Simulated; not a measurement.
Run report: BN, single-point calculation

System: BN (F-43m, 2 atoms in the cell).
Method: DFT, r2SCAN, plane waves, PAW, no spin polarisation.

The structure derives from an entry of the Crystallography Open Database. Some settings of this run were made unusual or wrong on purpose. Figures and captions count atoms from 1; the log counts them from 0 in places.

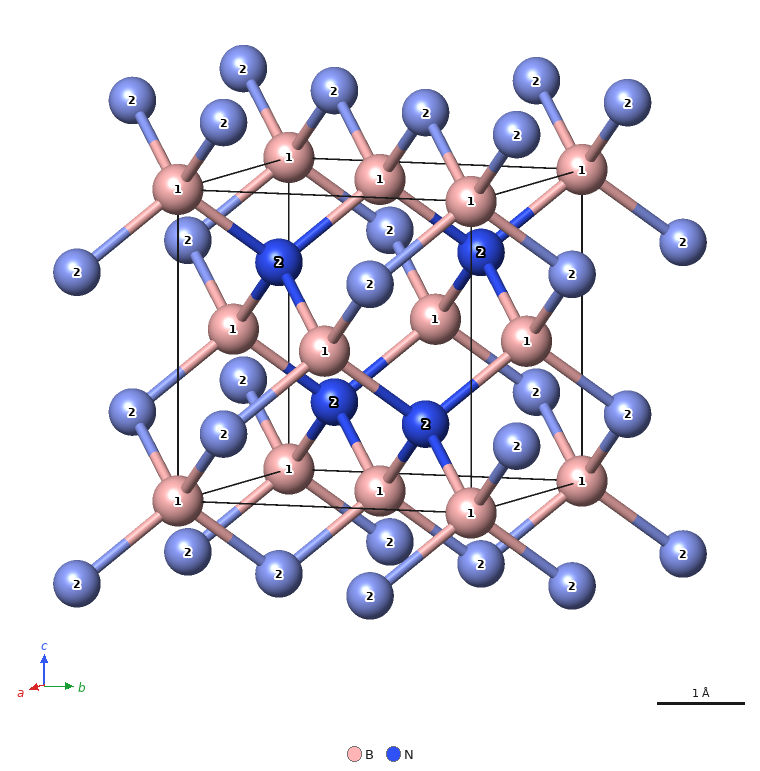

Figure 1. The structure as given in the input (ball-and-stick view of the cell 4 times as large as that of the calculation, set on its symmetry axes, seen slightly off an axis; neighbours outside the cell are drawn fainter; atoms are numbered from 1 in the order of the input). Near neighbours in the crystal (not all of them lie inside the picture): B has 4 N at 1.56 Å; N has 4 B at 1.56 Å.

Input:
```yaml
crystal:
  lattice:
    - [0.0, 1.8048042025, 1.8048042025]
    - [1.8048042025, 0.0, 1.8048042025]
    - [1.8048042025, 1.8048042025, 0.0]
  atoms:
    - { symbol: B, position: [0.0, 0.0, 0.0] }
    - { symbol: "N", position: [0.75, 0.75, 0.75] }
basis:
  ecutwfc: 500
  ecutrho_ratio: 4
kpoints:
  mp_grid: { grid: [12, 12, 12] }
hamiltonian:
  xc: r2scan
scf:
  occupations: { method: gaussian, width: 0.05 }
  mixing: { algorithm: broyden, beta: 0.95, ndim: 1, preconditioner: none }
  max_iter: 60
output:
  forces: true
  stress: true
```

Hardware: 4 threads of Arm Neoverse V1, 24 GiB of memory available, shared host.

Launch command:
```bash
dft run input.yaml --threads 4 --pin off --max-ram 7168MiB --backend cpu --events-out ev --progress --plain --runs-dir out
```

What the program printed:
```
Engine: dft, aarch64-unknown-linux-gnu
Pseudopotentials: kind: paw
Pseudopotential: B, paw, valence charge 3, recommended cutoff 500 eV (meta_gga), B.paw
Pseudopotential: N, paw, valence charge 5, recommended cutoff 500 eV (meta_gga), N.paw
Functional definition: r2SCAN
  parameter k0 = 0.174
  parameter k1 = 0.065
  parameter a1 = 4.9479
  exchange = r2scan_x(k0 = k0, k1 = k1, a1 = a1)
  correlation = r2scan_c
Crystal: 2 atoms, lattice volume = 11.758 Å³
Basis set: ecut = 500 eV, 307 PW (Γ), exchange–correlation on 80×80×80 points (64 copies of the dense FFT grid, shifted against one another)
Bands: 8, of which v1, the nominal top of the filled ones, is band 4 counted from 1 (3 counted from 0)
Symmetry: 24 space group operations
Space group: F-43m (ITA 216), of the structure as read, at distance tolerance 2.3e-5 Å
k-points: 72 of 1728 (time reversal used)
Non-local potential: B, projectors of the file, l = 0: 2, l = 1: 2, l = 2: 1
Non-local potential: N, projectors of the file, l = 0: 2, l = 1: 2, l = 2: 1
PAW form: soft (Blöchl's): semilocal exchange-correlation on the pseudo side does not see the compensation charge
PAW frozen core: B, regenerated for the run's functional (the file was generated under x = pbe(κ = 0.804, μ = 0.2195149727645171), c = pbe(β = 0.06672455060314922))
PAW frozen core: N, regenerated for the run's functional (the file was generated under x = pbe(κ = 0.804, μ = 0.2195149727645171), c = pbe(β = 0.06672455060314922))
PAW one-centre angular grid: B, 302 points (default); XC on 160 Gauss nodes
PAW one-centre angular grid: N, 302 points (default); XC on 160 Gauss nodes
Initial density: superposition of atomic densities (neutral atoms: chi_scale 0, normalization atom), corrected by the library's trained network
Initial wavefunctions: pseudopotential atomic-orbital guess
Functional: x = r2scan, c = r2scan; τ floored in thin density (d = 2e-4 eV/Å³)
SCF iter   1: F=—  HF=-543.914216 eV  |F-HF|=—  |Δ(HF+E_count)|=         —  Δρ=1.17e-2  dr2=1.22e-2  dr2_τ=3.29e-1  ethr=1.77e-3  ⟨swp⟩=4.6  Hψ=3797  notcnv=0
SCF iter   2: F=—  HF=-544.008591 eV  |F-HF|=—  |Δ(HF+E_count)|=   9.44e-2  Δρ=9.42e-3  dr2=6.68e-3  dr2_τ=9.68e-4  ethr=1.53e-4  ⟨swp⟩=2.0  Hψ=1730  notcnv=0  κ⁻¹=1.0e0(r=1)
SCF iter   3: F=—  HF=-544.007701 eV  |F-HF|=—  |Δ(HF+E_count)|=   8.90e-4  Δρ=5.96e-3  dr2=3.41e-3  dr2_τ=3.76e-4  ethr=8.34e-5  ⟨swp⟩=2.0  Hψ=1123  notcnv=0  κ⁻¹=1.0e0(r=1)
SCF iter   4: F=—  HF=-544.006615 eV  |F-HF|=—  |Δ(HF+E_count)|=   1.09e-3  Δρ=1.36e-4  dr2=6.65e-7  dr2_τ=1.09e-7  ethr=4.26e-5  ⟨swp⟩=2.4  Hψ=1055  notcnv=0  κ⁻¹=1.0e0(r=1)
SCF iter   5: F=—  HF=-544.006617 eV  |F-HF|=—  |Δ(HF+E_count)|=   1.71e-6  Δρ=2.77e-5  dr2=4.05e-8  dr2_τ=1.76e-9  ethr=1.25e-9  ⟨swp⟩=5.0  Hψ=1900  notcnv=0  κ⁻¹=1.0e0(r=1)
SCF iter   6: F=-544.006617 eV  HF=-544.006617 eV  |F-HF|=1.34e-8  |Δ(HF+E_count)|=   4.65e-8  Δρ=1.38e-5  dr2=1.77e-8  dr2_τ=2.02e-9  ethr=5.07e-10  ⟨swp⟩=2.0  Hψ=2016  notcnv=0
SCF 1 converged in 6 iterations: F = -544.006617 eV  dr2 = 1.77e-8
  greatest PAW one-centre occupation: 0.797 electrons in one spin orbital (limit 2), on the N atom at site 1 (counted from 0), in its partial waves of l = 0
```

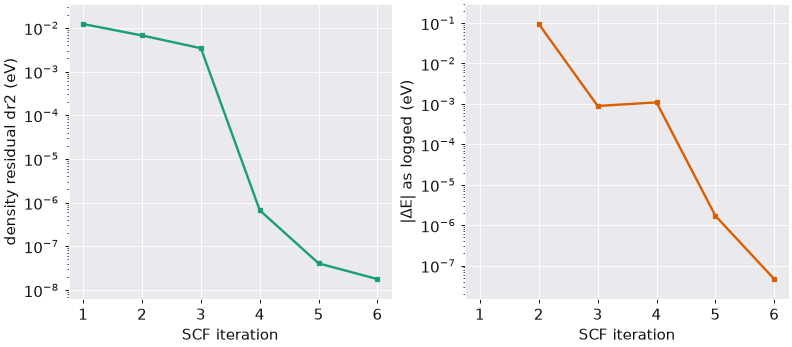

Figure 2. Convergence of the self-consistent field: density residual dr2 and size of the energy change against the SCF iteration. The residual falls at every step.

```
SCF converged after 6 iterations
Stability not checked: this state was not tested for a lower state beside it, because the mixer in use, unlike msr1, does not test its closes by its own steps (another_mixer; see scf.mixing.algorithm and scf.lower_state_search)
Free energy (F): -544.006617 eV
Harris-Foulkes:  -544.006617 eV  (|F-HF|=1.34e-8)
Internal energy: -544.006617 eV  (E = F + TS)
E sigma→0 (E₀):  -544.006617 eV
Fermi energy:    13.582649 eV
--- Per-component energies (eV) ---
  E_band       = 22.333108
  E_kinetic    = 186.171216
  E_local      = -174.766622  (includes V_loc(G=0)·N_el)
  E_nonlocal   = 55.886954
  E_hartree    = 49.519333
  E_xc         = -92.367474
  E_vxc        = -127.842085  (∫ρ·V_xc dr)
  E_paw        = -209.482072  (= ΣΔE_a)
  E_vpaw       = -23.156987  (= ΣTr[D̂ρ^β])
  E_aug_tail   = 0.000018  (compensation charges beyond the density's cutoff)
  E_vtau       = 7.000569  (kinetic-family band-sum trace: ∫τ·v_τ [+ j·A + Jᵃ·Aᵃ] dr)
  E_ewald      = -358.919961
  E_core_change = -0.048007  (= ΣΔE_core)
  E_smearing   = -0.000000  (= −TS)
  E_closure    = -0.000000  (closes the sum)
  Σ components = -544.006617   (vs F -544.006617, Δ=0.00e0)
--- Forces (eV/Å), atoms counted from 1 ---
  atom   1  B     -0.00000000     0.00000000     0.00000000
  atom   2  N      0.00000000     0.00000000     0.00000000
  max |Σ_I F_I| component: 3.70e-16 eV/Å
--- Stress (GPa, compression-positive) ---
        0.042845       0.000000      -0.000000
        0.000000       0.042845       0.000000
       -0.000000       0.000000       0.042845
  P = ⅓ Tr σ = 0.0428 GPa (0.428 kbar)
```

What the run reported:

| quantity | value |
| --- | --- |
| outcome | converged |
| space group (tolerance 0.01 Å) | F-43m (216) |
| electrons treated | 8 |
| free energy | −544.0066 eV |
| Fermi energy | 13.583 eV |
| pressure | 0.04 GPa |
| largest force (length of the vector) | under 0.001 eV/Å |
| wall time | 0.7 s (CPU time 2.2 s) |
| peak memory | 0.29 GiB |

The input was spoiled on purpose: mixing far too strong (`scf.mixing`). Undamped mixing lets the charge slosh. The program still converged; that alone doesn't make its numbers results for the intended system.
